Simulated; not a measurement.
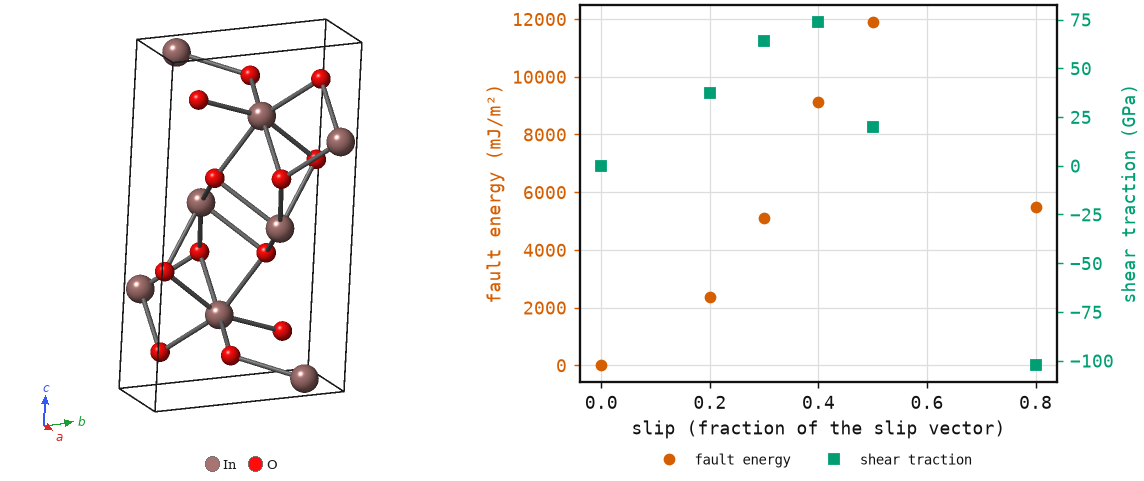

The figure shows the fault energy and shear traction against slip for In₂O₃, space group R-3c (No. 167). The cell is drawn beside the plot.

The given structure:
```yaml
crystal:
  lattice:
    - [-5.50787, 0.00000, 0.00000]
    - [-2.75394, -4.76996, 0.00000]
    - [-2.75394, -1.58999, 9.70684]
  atoms:
    - { symbol: In, position: [0.32146, 0.32146, 0.53561] }
    - { symbol: In, position: [0.82146, 0.82146, 0.03561] }
    - { symbol: In, position: [0.42854, 0.42854, 0.21439] }
    - { symbol: In, position: [0.92854, 0.92854, 0.71439] }
    - { symbol: In, position: [0.17854, 0.17854, 0.96439] }
    - { symbol: In, position: [0.67854, 0.67854, 0.46439] }
    - { symbol: In, position: [0.07146, 0.07146, 0.28561] }
    - { symbol: In, position: [0.57146, 0.57146, 0.78561] }
    - { symbol: O, position: [0.57843, 0.87500, 0.87500] }
    - { symbol: O, position: [0.07843, 0.37500, 0.37500] }
    - { symbol: O, position: [0.17157, 0.57843, 0.87500] }
    - { symbol: O, position: [0.67157, 0.07843, 0.37500] }
    - { symbol: O, position: [0.87500, 0.17157, 0.87500] }
    - { symbol: O, position: [0.37500, 0.67157, 0.37500] }
    - { symbol: O, position: [0.92157, 0.62500, 0.62500] }
    - { symbol: O, position: [0.42157, 0.12500, 0.12500] }
    - { symbol: O, position: [0.32843, 0.92157, 0.62500] }
    - { symbol: O, position: [0.82843, 0.42157, 0.12500] }
    - { symbol: O, position: [0.62500, 0.32843, 0.62500] }
    - { symbol: O, position: [0.12500, 0.82843, 0.12500] }
```

Calculation: rigid slide of a crystal across a plane by tilting cell vector c, one fault a cell, unrelaxed, by plane-wave density functional theory with PAW datasets, free energies less that of the undisturbed cell; scalar-relativistic. Level: r2SCAN, no spin polarisation.

wave cutoff 500 eV; k mesh 6×6×3; occupations Gaussian; smearing width 0.05 eV; k shift (0, 0, 0) (mesh steps); start relaxed; height of the cut 0 (fraction of cell vector c); slip vector (1, 0) (multiples of cell vectors a and b).

The points at slip 0.1 and 0.6 are left out of the plot. What values does the calculation give there?

```csv
slip (fraction of the slip vector),fault energy (mJ/m²),shear traction (GPa)
0.1,709.5,23
0.6,11898.2,-11
```

Limits of the calculation: atoms far too close at some points of the scan; odd k mesh can miss points on the zone edge.

Cost: 8 of the runs behind this (r2SCAN single point; inputs of 20 atoms) took 2.6 to 4.4 min of wall time each (median 3.4 min), on 2 threads of Arm Neoverse N1. Launch command: `dft run input.yaml --threads 2 --pin off --max-ram 5120MiB --backend cpu --events-out ev --progress --plain --runs-dir out`. The hosts were shared, and the program was a development build.
